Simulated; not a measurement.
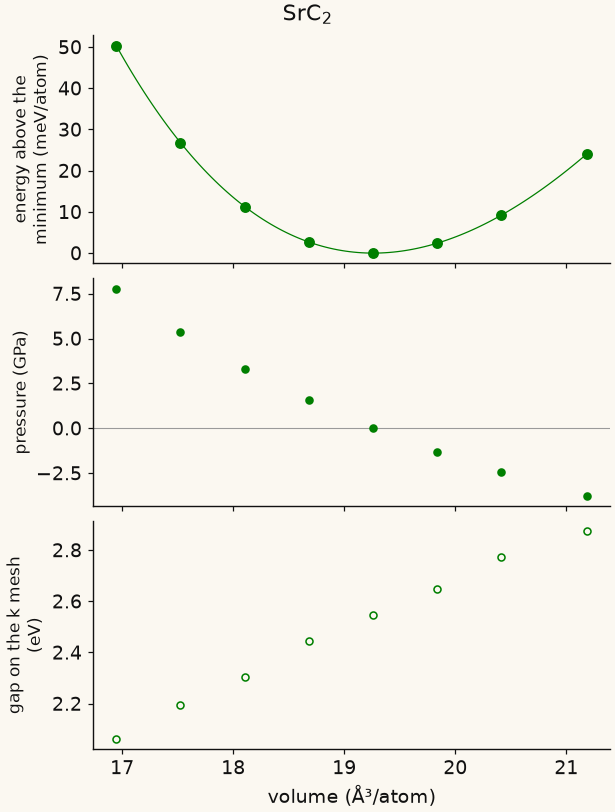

The figure shows the energy above the minimum, pressure and gap on the k mesh against volume for SrC₂, space group C2/c (No. 15).

Cell as given: a = 4.165 Å, b = 4.165 Å, c = 7.719 Å, α = 104.49°, β = 104.49°, γ = 64.59°; 6 atoms.

Method: third-order Birch-Murnaghan fit to density functional energies at scaled volumes of the given relaxed cell, shape and atoms relaxed at each volume (as far as symmetry leaves them free); energies count from the fitted minimum; plane waves with PAW datasets, Γ-centred k mesh. Level: r2SCAN, no spin polarisation.

wave cutoff 500 eV; k mesh 6×6×4; occupations Gaussian; smearing width 0.02 eV.

Give the values behind the plot as a table.

```json
{"volume (Å³/atom)": "16.948", "energy above the minimum (meV/atom)": "50.3", "pressure (GPa)": "7.78", "gap on the k mesh (eV)": "2.063"}
{"volume (Å³/atom)": "17.525", "energy above the minimum (meV/atom)": "26.8", "pressure (GPa)": "5.35", "gap on the k mesh (eV)": "2.195"}
{"volume (Å³/atom)": "18.103", "energy above the minimum (meV/atom)": "11.3", "pressure (GPa)": "3.29", "gap on the k mesh (eV)": "2.306"}
{"volume (Å³/atom)": "18.681", "energy above the minimum (meV/atom)": "2.7", "pressure (GPa)": "1.55", "gap on the k mesh (eV)": "2.444"}
{"volume (Å³/atom)": "19.259", "energy above the minimum (meV/atom)": "0.0", "pressure (GPa)": "0.00", "gap on the k mesh (eV)": "2.546"}
{"volume (Å³/atom)": "19.837", "energy above the minimum (meV/atom)": "2.4", "pressure (GPa)": "-1.33", "gap on the k mesh (eV)": "2.647"}
{"volume (Å³/atom)": "20.414", "energy above the minimum (meV/atom)": "9.2", "pressure (GPa)": "-2.43", "gap on the k mesh (eV)": "2.772"}
{"volume (Å³/atom)": "21.185", "energy above the minimum (meV/atom)": "24.1", "pressure (GPa)": "-3.77", "gap on the k mesh (eV)": "2.873"}
```

Wall times with 6 atoms in the input, where recorded: r2SCAN fixed-volume relaxation (7 runs), 1.8 to 2.8 min each; r2SCAN cell relaxation, 2.4 min. They ran on one thread of Arm Neoverse V1. Launch command: `dft run input.yaml --threads 1 --pin off --max-ram 2560MiB --backend cpu --events-out ev --progress --plain --runs-dir out`. The times give a sense of scale, and aren't a controlled comparison. The hosts were shared, so the times are rough. The program was a development build.
